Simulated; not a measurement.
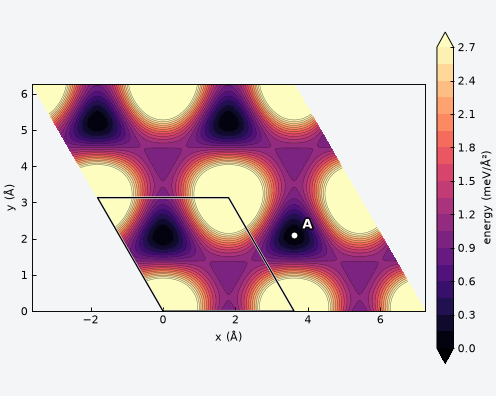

A bilayer of two HfS₂ sheets (1T type) (6 atoms in the cell). 
- The upper layer of a bilayer is slid over the lower one; relaxed at each slide: nothing; the origin of the map has S4 above S3; the distance between the facing planes is held at 3.29 Å.
- Places are given modulo a cell vector. The map is drawn in real space over the plane of the slide.
- The grid has 6 × 6 points; 10 points were computed and 26 follow by symmetry.
- Energies: meV/Å², counted from the lowest grid point.
- At a held distance the lowest stacking need not be the one that binds best once the distance relaxes.
- Method: DFT PBE+D3(BJ), scalar-relativistic, plane waves, PAW. Settings: cutoff 420 eV, k-mesh 9×9×1, gaussian smearing 0.05 eV, no spin polarisation.

In the figure: filled contours, the outline of one cell of the 2 × 2 shown, one colour for all values above the top of the scale, the point A. Between grid points the surface is interpolated.

### Find the lowest pass out of the well at A.

The easiest path leads from the well at (2/6, 4/6) of the cell vectors to the well at (4/6, 2/6) of the cell vectors, about 0.92 meV/Å² higher. Its highest point lies about 1.1 meV/Å² above the bottom of the first well on the interpolated surface, at about (0.89, 0.44) of the cell vectors. Seen from the upper well the barrier is about 0.14 meV/Å². This is the barrier on the constrained surface; relaxing the other coordinates would change it.

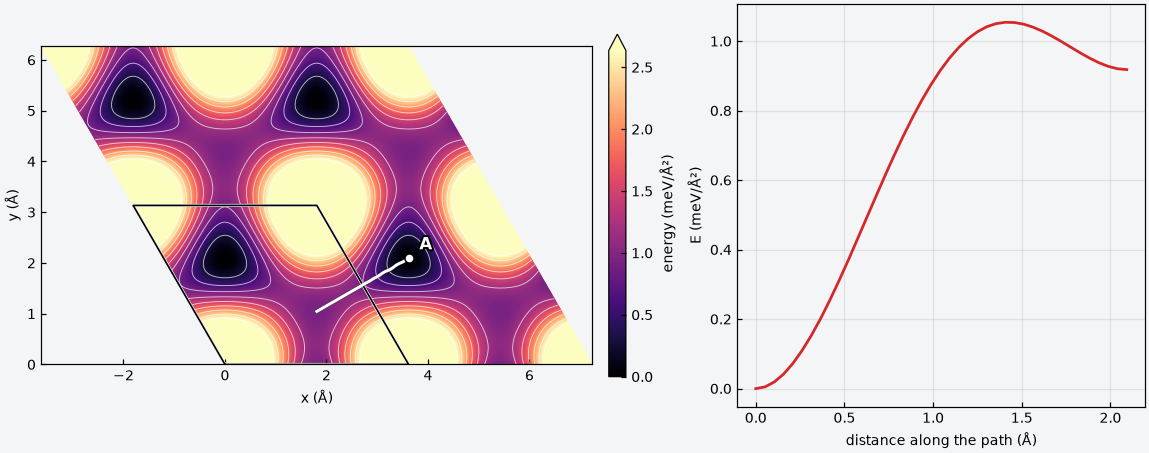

The picture shows a smooth colour map with a few white contour lines, a line along the lowest path, the outline of one cell of the 2 × 2 shown, one colour for all values above the top of the scale, the energy along the path at the right. Between grid points the surface is interpolated.

PAW datasets: the set soft_1.

Timing: a run of the calculation behind this (6 atoms in its input) took 12 min of wall time on one thread of Arm Neoverse N1. Command: `dft run input.yaml --threads 1 --pin off --max-ram 3072MiB --backend cpu --events-out ev --progress --plain --runs-dir out`. The host was shared, and the program was a development build.
